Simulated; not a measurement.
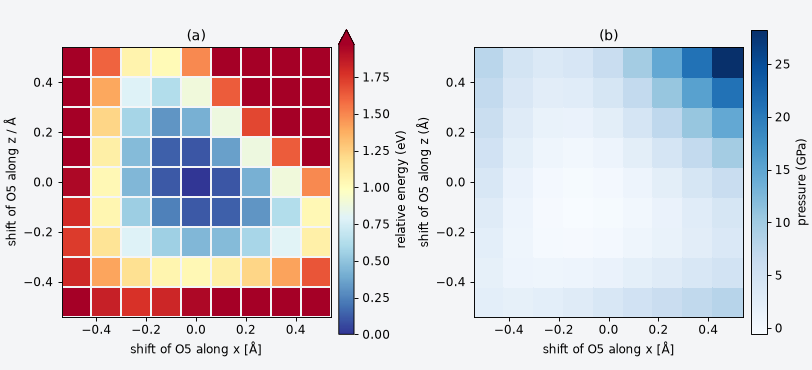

ZnO₂ (Pa-3, No. 205; 12 atoms in the cell). One atom moved over a plane, all else fixed (x, y and z along the cube axes). Coordinates scanned: (1) shift of O5 along x; (2) shift of O5 along z. Nothing is relaxed (all other atoms fixed). The scan uses a 9 × 9 grid; 73 points were computed and 8 follow by symmetry. Energies are in eV per cell, from the lowest grid point. The band gap closes in part of the range. These are results of an electronic-structure code, DFT LDA, scalar-relativistic, plane waves, PAW, not measurements. Settings: cutoff 420 eV, k-mesh 6×6×6, gaussian smearing 0.05 eV, no spin polarisation.

Panel (a) is the energy; panel (b) is the computed pressure, in GPa.

In the figure: one coloured cell a grid point, one colour for all values above the top of the scale.

Question: How does the pressure vary over the map, and what is it at the lowest grid point?

Answer: It runs from −0.6 GPa at shift of O5 along x = −0.12 Å, shift of O5 along z = −0.12 Å to 28.3 GPa at shift of O5 along x = 0.48 Å, shift of O5 along z = 0.48 Å. At the lowest grid point, shift of O5 along x = 0.00 Å, shift of O5 along z = 0.00 Å, it is 0.0 GPa.

```tsv
shift of O5 along z ↓, shift of O5 along x →	−0.48	−0.36	−0.24	−0.12	0.00	0.12	0.24	0.36	0.48
0.48	7.7	4.7	3.6	4.1	6.2	9.7	14.6	20.9	28.3
0.36	6.9	3.8	2.5	2.7	4.2	7.0	10.8	15.5	20.9
0.24	6.0	3.0	1.5	1.4	2.4	4.4	7.3	10.7	14.6
0.12	5.0	2.1	0.7	0.3	0.9	2.4	4.4	6.9	9.7
0.00	4.0	1.4	0.0	−0.4	0.0	0.9	2.4	4.2	6.2
−0.12	3.0	0.9	−0.2	−0.6	−0.4	0.3	1.4	2.7	4.2
−0.24	2.2	0.7	−0.1	−0.2	0.0	0.7	1.5	2.5	3.7
−0.36	1.9	0.9	0.7	0.9	1.4	2.1	3.0	3.9	4.9
−0.48	2.3	1.9	2.2	3.0	4.0	5.0	6.1	7.1	8.0
```

PAW datasets: the set soft_1.

Timing: the run behind this (12 atoms in its input) took 30 min of wall time on 4 threads of Arm Neoverse V2. The command was `dft run input.yaml --threads 4 --pin off --max-ram 8192MiB --backend cpu --events-out ev --progress --plain --runs-dir out`. The host was shared, and the program was a development build.
